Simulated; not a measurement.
## HgS: geometry relaxation (part 3 of 3)

Continued. System: HgS (slab, 12 atoms in the cell). Method: DFT PBEsol, scalar-relativistic, plane waves, PAW, no spin polarisation; cutoff 420 eV, 6×5×1 k-mesh, Gaussian smearing of 0.05 eV. The structure derives from an entry of the Crystallography Open Database. The input holds or restrains some coordinates. It belongs to a series of runs on one base structure; here: clean surface, atoms relaxed.

Geometry of the input (Å; fractional positions):
```
4.1422  0.0000  0.0000
0.0000  5.8580  0.0000
0.0000  0.0000  30.3556
Hg 0.5000  0.5000  0.3294
S  0.0000  0.2500  0.3294
Hg 0.0000  0.0000  0.3977
S  0.5000  0.7500  0.3977
Hg 0.5000  0.5000  0.4659
S  0.0000  0.2500  0.4659
Hg 0.0000  0.0000  0.5341
S  0.5000  0.7500  0.5341
Hg 0.5000  0.5000  0.6023
S  0.0000  0.2500  0.6023
Hg 0.0000  0.0000  0.6706
S  0.5000  0.7500  0.6706
```

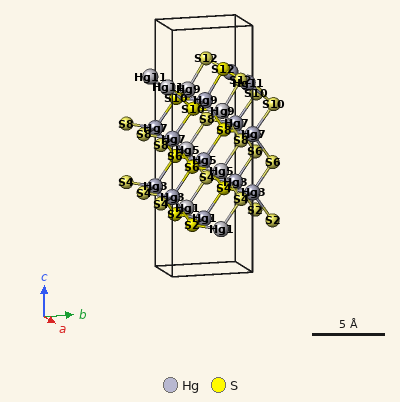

The geometry at step 4 of the log (ball-and-stick view of the cell of the calculation, with the vacuum cut short, seen slightly off an axis; neighbours outside the cell are drawn fainter; atoms are numbered from 1 in the order of the input).

Log, continued:
```
--- Forces (eV/Å), atoms counted from 1 ---
  atom   1  Hg     0.00000000    -1.07697724     0.80527597
  atom   2  S      0.00000000     0.55935424    -0.66734615
  atom   3  Hg     0.00000000     0.17254310    -0.14493845
  atom   4  S      0.00000000     0.34949341    -0.17601827
  atom   5  Hg     0.00000000    -0.05574872     0.13335977
  atom   6  S      0.00000000     0.06438210     0.05350541
  atom   7  Hg     0.00000000    -0.00473365     0.00915820
  atom   8  S      0.00000000     0.00056598    -0.00437241
  atom   9  Hg     0.00000000    -0.00457151     0.00613709
  atom  10  S      0.00000000     0.00148122    -0.00593719
  atom  11  Hg     0.00000000    -0.00463207     0.00278579
  atom  12  S      0.00000000    -0.00117061    -0.01156941
  max |Σ_I F_I| component: 4.03e-5 eV/Å
--- Band table (eV; the first three rows and the last of 12) ---
  k-point 0: bands = ["-114.2863", "-114.1360", "-114.1224", "-114.1025", "-114.0712", "-114.0617", "-62.7203", "-62.6898", "-62.6759", "-62.5579", "-62.5498", "-62.5492", "-62.5478", "-62.5441", "-62.5299", "-62.5186", "-62.5182", "-62.5157", "-62.5098", "-62.4839", "-62.4802", "-62.4684", "-62.4670", "-62.4658", "-13.0032", "-12.8340", "-12.5511", "-12.3565", "-12.2821", "-11.8759", "-7.1267", "-6.9936", "-6.8823", "-6.8725", "-6.8216", "-6.7310", "-6.6981", "-6.6887", "-6.6779", "-6.6148", "-6.5280", "-6.5095", "-6.4277", "-6.3964", "-6.3239", "-6.1921", "-6.1858", "-6.0989", "-6.0858", "-6.0342", "-6.0302", "-6.0118", "-5.9670", "-5.9639", "-5.9054", "-5.8804", "-5.8479", "-5.7970", "-5.5200", "-5.4478", "-4.7471", "-4.5306", "-3.9705", "-3.4744", "-2.7374", "-2.4203", "-2.3227", "-2.0270", "-1.8935", "-1.6513", "-1.3292", "-1.0647", "-1.0194", "-0.3555", "-0.2624", "-0.1016", "0.0189", "0.1566", "0.3914", "1.2685", "2.0860", "2.7760", "3.2246", "3.3660", "3.5763", "4.2768", "4.7911", "5.1619", "5.3853", "5.6318", "5.6718", "5.8506", "6.0873", "6.1663"]
  k-point 1: bands = ["-114.2863", "-114.1360", "-114.1224", "-114.1025", "-114.0712", "-114.0617", "-62.7203", "-62.6898", "-62.6759", "-62.5579", "-62.5498", "-62.5493", "-62.5478", "-62.5441", "-62.5299", "-62.5186", "-62.5182", "-62.5157", "-62.5098", "-62.4839", "-62.4802", "-62.4684", "-62.4670", "-62.4658", "-12.9426", "-12.7921", "-12.5518", "-12.3907", "-12.3390", "-11.8900", "-7.0913", "-6.9958", "-6.8516", "-6.8405", "-6.8095", "-6.7465", "-6.7004", "-6.6998", "-6.6593", "-6.5941", "-6.5811", "-6.4972", "-6.4913", "-6.3909", "-6.3280", "-6.2568", "-6.1678", "-6.0786", "-6.0569", "-6.0363", "-6.0152", "-5.9904", "-5.9739", "-5.9404", "-5.9009", "-5.8967", "-5.8550", "-5.8537", "-5.6421", "-5.5692", "-4.6694", "-4.5131", "-4.1167", "-3.5609", "-2.9274", "-2.1518", "-2.0090", "-1.8654", "-1.8339", "-1.5065", "-1.2695", "-0.9653", "-0.8994", "-0.4217", "-0.3862", "-0.1449", "-0.1423", "-0.0712", "0.9364", "1.3156", "1.9041", "2.4534", "3.0021", "3.2382", "3.6842", "4.2425", "4.8163", "5.2357", "5.5222", "5.6875", "5.8652", "5.8982", "6.1781", "6.3342"]
  k-point 2: bands = ["-114.2863", "-114.1360", "-114.1224", "-114.1025", "-114.0712", "-114.0617", "-62.7203", "-62.6898", "-62.6759", "-62.5579", "-62.5498", "-62.5493", "-62.5478", "-62.5441", "-62.5299", "-62.5186", "-62.5182", "-62.5157", "-62.5098", "-62.4839", "-62.4802", "-62.4684", "-62.4670", "-62.4658", "-12.7872", "-12.6968", "-12.5926", "-12.5022", "-12.4202", "-11.9129", "-7.0113", "-6.9949", "-6.8339", "-6.7827", "-6.7523", "-6.7427", "-6.7119", "-6.6955", "-6.6711", "-6.6547", "-6.6060", "-6.5673", "-6.5114", "-6.4594", "-6.3089", "-6.2499", "-6.1501", "-6.0592", "-6.0426", "-6.0014", "-5.9813", "-5.9760", "-5.9616", "-5.9449", "-5.9282", "-5.9097", "-5.9006", "-5.8654", "-5.7522", "-5.7193", "-4.9052", "-4.6226", "-3.9045", "-3.6257", "-3.0170", "-2.5376", "-1.4135", "-1.3325", "-1.2331", "-1.1311", "-0.9763", "-0.8470", "-0.7301", "-0.6903", "-0.5939", "-0.5786", "-0.4508", "-0.4193", "1.3679", "1.8073", "1.9108", "2.0741", "2.4703", "2.8086", "3.9002", "4.1493", "4.7692", "5.1303", "5.6230", "5.9181", "6.1428", "6.3254", "6.4444", "6.5355"]
  k-point 11: bands = ["-114.2863", "-114.1360", "-114.1224", "-114.1025", "-114.0712", "-114.0617", "-62.7203", "-62.6897", "-62.6764", "-62.5579", "-62.5503", "-62.5497", "-62.5478", "-62.5441", "-62.5298", "-62.5185", "-62.5182", "-62.5162", "-62.5098", "-62.4843", "-62.4802", "-62.4689", "-62.4669", "-62.4658", "-12.5247", "-12.5119", "-12.4289", "-12.3327", "-12.1939", "-11.7125", "-6.7981", "-6.6870", "-6.6777", "-6.6587", "-6.6576", "-6.6418", "-6.5869", "-6.5828", "-6.5006", "-6.4960", "-6.4734", "-6.2941", "-6.2332", "-6.1582", "-6.1433", "-6.0766", "-6.0568", "-6.0136", "-5.9997", "-5.9712", "-5.9699", "-5.9181", "-5.9169", "-5.8688", "-5.7473", "-5.7245", "-5.6041", "-5.5799", "-5.4289", "-5.3831", "-5.1579", "-5.0028", "-4.9469", "-4.8390", "-4.5441", "-4.4908", "-2.3696", "-2.3574", "-2.2599", "-2.1975", "-1.7676", "-1.6974", "-1.5381", "-1.4107", "-1.0969", "-1.0795", "-0.9070", "-0.6094", "1.4830", "2.2527", "2.6069", "3.0897", "3.5123", "3.6089", "4.2040", "5.1152", "5.2799", "5.4541", "6.0292", "6.1172", "6.7248", "6.7283", "6.8321", "6.9404"]
--- Relaxed structure (7 steps of the walk, 7 accepted, 0 SCFs on fresh bases) ---
  F+E_penalty+E_count = -87318.41421985 eV   max|allowed force component| = 1.157e-2 eV/Å
  atoms:
    - { symbol: Hg, position: [0.49999999999999994, 0.4999999999999999, 0.3294287380999999] }
    - { symbol: S, position: [0.0, 0.24999999999999994, 0.3294287380999999] }
    - { symbol: Hg, position: [0.0, 0.0, 0.39765724659999996] }
    - { symbol: S, position: [0.49999999999999994, 0.7499999999999998, 0.39765724659999996] }
    - { symbol: Hg, position: [0.49999999999999994, 0.4999999999999999, 0.46588574579999986] }
    - { symbol: S, position: [0.0, 0.24999999999999994, 0.46588574579999986] }
    - { symbol: Hg, position: [0.0, -0.008246682558078625, 0.5321684983566394] }
    - { symbol: S, position: [0.49999999999999994, 0.7428058627672433, 0.5357213233799495] }
    - { symbol: Hg, position: [0.49999999999999994, 0.5046685228615262, 0.6089043635279934] }
    - { symbol: S, position: [0.0, 0.2555792413053121, 0.6006341357368404] }
    - { symbol: Hg, position: [0.0, -0.06207473871474099, 0.6544221981778771] }
    - { symbol: S, position: [0.49999999999999994, 0.7436966132694516, 0.6774110991084971] }
```

Trajectory as extended XYZ (Å, eV, eV/Å), 7 frames, from step=1 to step=7:
```
12
Lattice="4.1422 0.0000 0.0000 0.0000 5.8580 0.0000 0.0000 0.0000 30.3556" Properties=species:S:1:pos:R:3:forces:R:3 step=1 energy=-87317.93356
Hg    2.0711    2.9290   10.0000    0.0000  -1.0600   0.8064
S     0.0000    1.4645   10.0000    0.0000   0.5530  -0.6511
Hg    0.0000    0.0000   12.0711    0.0000   0.1527  -0.1556
S     2.0711    4.3935   12.0711    0.0000   0.3599  -0.2156
Hg    2.0711    2.9290   14.1422    0.0000  -0.0713   0.0603
S     0.0000    1.4645   14.1422    0.0000   0.0656   0.1449
Hg    0.0000    0.0000   16.2133    0.0000  -0.0713  -0.0608
S     2.0711    4.3935   16.2133    0.0000   0.0656  -0.1446
Hg    2.0711    2.9290   18.2845    0.0000   0.1527   0.1552
S     0.0000    1.4645   18.2845    0.0000   0.3599   0.2159
Hg    0.0000    0.0000   20.3556    0.0000  -1.0598  -0.8065
S     2.0711    4.3935   20.3556    0.0000   0.5530   0.6512
12
Lattice="4.1422 0.0000 0.0000 0.0000 5.8580 0.0000 0.0000 0.0000 30.3556" Properties=species:S:1:pos:R:3:forces:R:3 step=2 energy=-87318.22218
Hg    2.0711    2.9290   10.0000    0.0000  -1.0647   0.8065
S     0.0000    1.4645   10.0000    0.0000   0.5550  -0.6555
Hg    0.0000    0.0000   12.0711    0.0000   0.1549  -0.1530
S     2.0711    4.3935   12.0711    0.0000   0.3654  -0.2137
Hg    2.0711    2.9290   14.1422    0.0000  -0.1061   0.0399
S     0.0000    1.4645   14.1422    0.0000   0.0959   0.1315
Hg    0.0000    0.0095   16.2206    0.0000   0.0268   0.0085
S     2.0711    4.4050   16.2028    0.0000   0.0547   0.0197
Hg    2.0711    2.9853   18.3243    0.0000   0.1508   0.1616
S     0.0000    1.5217   18.2934    0.0000   0.0656   0.1390
Hg    0.0000   -0.1358   20.2158    0.0000  -0.5198  -0.6280
S     2.0711    4.3936   20.4550    0.0000   0.2215   0.3429
12
Lattice="4.1422 0.0000 0.0000 0.0000 5.8580 0.0000 0.0000 0.0000 30.3556" Properties=species:S:1:pos:R:3:forces:R:3 step=3 energy=-87318.36670
Hg    2.0711    2.9290   10.0000    0.0000  -1.0698   0.8056
S     0.0000    1.4645   10.0000    0.0000   0.5563  -0.6587
Hg    0.0000    0.0000   12.0711    0.0000   0.1572  -0.1493
S     2.0711    4.3935   12.0711    0.0000   0.3710  -0.1985
Hg    2.0711    2.9290   14.1422    0.0000  -0.0753   0.1013
S     0.0000    1.4645   14.1422    0.0000   0.1099   0.1408
Hg    0.0000    0.0244   16.2322    0.0000   0.0466  -0.0017
S     2.0711    4.4155   16.2214    0.0000  -0.0167  -0.0017
Hg    2.0711    3.0226   18.3739    0.0000   0.0837   0.1382
S     0.0000    1.5448   18.3032    0.0000   0.0078   0.0017
Hg    0.0000   -0.2475   20.0561    0.0000  -0.1563  -0.3200
S     2.0711    4.3966   20.5211    0.0000  -0.0147   0.1432
12
Lattice="4.1422 0.0000 0.0000 0.0000 5.8580 0.0000 0.0000 0.0000 30.3556" Properties=species:S:1:pos:R:3:forces:R:3 step=4 energy=-87318.40881
Hg    2.0711    2.9290   10.0000    0.0000  -1.0743   0.8060
S     0.0000    1.4645   10.0000    0.0000   0.5583  -0.6636
Hg    0.0000    0.0000   12.0711    0.0000   0.1638  -0.1436
S     2.0711    4.3935   12.0711    0.0000   0.3642  -0.1877
Hg    2.0711    2.9290   14.1422    0.0000  -0.0669   0.1175
S     0.0000    1.4645   14.1422    0.0000   0.0905   0.1005
Hg    0.0000    0.0170   16.2187    0.0000  -0.0050  -0.0527
S     2.0711    4.3959   16.2368    0.0000  -0.0006  -0.0166
Hg    2.0711    3.0239   18.4160    0.0000  -0.0153   0.0633
S     0.0000    1.5378   18.2714    0.0000  -0.0591   0.0288
Hg    0.0000   -0.3524   19.8976    0.0000   0.0432  -0.0391
S     2.0711    4.3593   20.5559    0.0000   0.0011  -0.0119
12
Lattice="4.1422 0.0000 0.0000 0.0000 5.8580 0.0000 0.0000 0.0000 30.3556" Properties=species:S:1:pos:R:3:forces:R:3 step=5 energy=-87318.41141
Hg    2.0711    2.9290   10.0000    0.0000  -1.0744   0.8066
S     0.0000    1.4645   10.0000    0.0000   0.5581  -0.6648
Hg    0.0000    0.0000   12.0711    0.0000   0.1667  -0.1424
S     2.0711    4.3935   12.0711    0.0000   0.3570  -0.1847
Hg    2.0711    2.9290   14.1422    0.0000  -0.0679   0.1125
S     0.0000    1.4645   14.1422    0.0000   0.0662   0.0905
Hg    0.0000   -0.0030   16.2002    0.0000  -0.0169  -0.0470
S     2.0711    4.3753   16.2438    0.0000   0.0096   0.0069
Hg    2.0711    2.9953   18.4340    0.0000  -0.0265   0.0376
S     0.0000    1.5062   18.2669    0.0000   0.0267  -0.0052
Hg    0.0000   -0.3746   19.8844    0.0000   0.0190   0.0042
S     2.0711    4.3445   20.5603    0.0000  -0.0176  -0.0143
12
Lattice="4.1422 0.0000 0.0000 0.0000 5.8580 0.0000 0.0000 0.0000 30.3556" Properties=species:S:1:pos:R:3:forces:R:3 step=6 energy=-87318.41367
Hg    2.0711    2.9290   10.0000    0.0000  -1.0759   0.8062
S     0.0000    1.4645   10.0000    0.0000   0.5592  -0.6665
Hg    0.0000    0.0000   12.0711    0.0000   0.1709  -0.1432
S     2.0711    4.3935   12.0711    0.0000   0.3507  -0.1804
Hg    2.0711    2.9290   14.1422    0.0000  -0.0647   0.1202
S     0.0000    1.4645   14.1422    0.0000   0.0627   0.0628
Hg    0.0000   -0.0368   16.1669    0.0000  -0.0219  -0.0139
S     2.0711    4.3550   16.2548    0.0000   0.0104   0.0476
Hg    2.0711    2.9689   18.4851    0.0000  -0.0029  -0.0171
S     0.0000    1.5011   18.2403    0.0000   0.0169   0.0132
Hg    0.0000   -0.3557   19.8802    0.0000  -0.0068  -0.0139
S     2.0711    4.3597   20.5716    0.0000   0.0013  -0.0149
12
Lattice="4.1422 0.0000 0.0000 0.0000 5.8580 0.0000 0.0000 0.0000 30.3556" Properties=species:S:1:pos:R:3:forces:R:3 step=7 energy=-87318.41422
Hg    2.0711    2.9290   10.0000    0.0000  -1.0770   0.8053
S     0.0000    1.4645   10.0000    0.0000   0.5594  -0.6673
Hg    0.0000    0.0000   12.0711    0.0000   0.1725  -0.1449
S     2.0711    4.3935   12.0711    0.0000   0.3495  -0.1760
Hg    2.0711    2.9290   14.1422    0.0000  -0.0557   0.1334
S     0.0000    1.4645   14.1422    0.0000   0.0644   0.0535
Hg    0.0000   -0.0483   16.1543    0.0000  -0.0047   0.0092
S     2.0711    4.3514   16.2621    0.0000   0.0006  -0.0044
Hg    2.0711    2.9563   18.4836    0.0000  -0.0046   0.0061
S     0.0000    1.4972   18.2326    0.0000   0.0015  -0.0059
Hg    0.0000   -0.3636   19.8654    0.0000  -0.0046   0.0028
S     2.0711    4.3566   20.5632    0.0000  -0.0012  -0.0116
```

Key numbers:

```tsv
quantity	value
outcome	converged under the restraints of the input
electrons treated	156
free energy	−87318.4142 eV
vacuum level above the Fermi level, top face	5.37 eV
vacuum level above the Fermi level, bottom face	5.13 eV
Fermi energy	0.274 eV
gap on the k-point mesh	0.23 eV
final volume	736.58 Å³
vacuum level above the Fermi level (upper face)	5.37 eV
largest force (length of the vector) at the end, held atoms and coordinates included	1.345 eV/Å
hardware	2 threads of Arm Neoverse V1, 24 GiB of memory available, shared host
wall time	5.8 min (CPU time 11 min)
peak memory	1.4 GiB
```

Remarks:

Spin–orbit coupling is left out, which matters for Hg.
